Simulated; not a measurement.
Given this structure:

```
In Rh
1.0
     3.19600    0.00000    0.00000
     0.00000    3.19600    0.00000
     0.00000    0.00000    3.19600
In Rh
1 1
Direct
  0.50000 0.50000 0.50000
  0.00000 0.00000 0.00000
```

Before looking at a picture, describe the arrangement of atoms.

The formula is InRh. The atoms follow space group Pm-3m (No. 221); the Bravais lattice is primitive cubic. Type of structure: caesium chloride (CsCl, B2) type. Atoms per cell: 2 (1 In, 1 Rh). Each In atom has eight Rh in a cubic arrangement at 2.77 Å around it. Rh is coordinated by eight In in a cubic arrangement at 2.77 Å. The bonds build a three-dimensional framework.

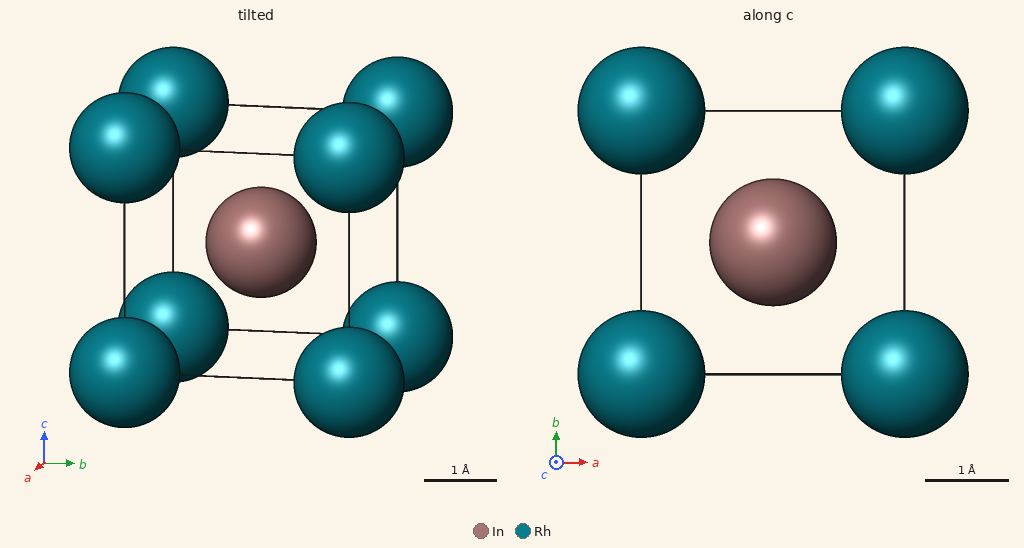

Spheres-only drawing of the structure, looking slightly off an axis and along the c axis. One conventional unit cell is framed, with atoms on its boundary repeated.

Its origin is a structure as deposited in the Crystallography Open Database. Earlier steps of the study may have refined or changed the cell and positions. It went into a calculation with the program.

Cost: a run of the r2SCAN single point behind this (2 atoms in its input) took 5.3 s on one thread of Intel Xeon at 2.5 GHz (Skylake/Cascade Lake), with a peak memory of 0.38 GiB. The host was shared, and the program was a development build.
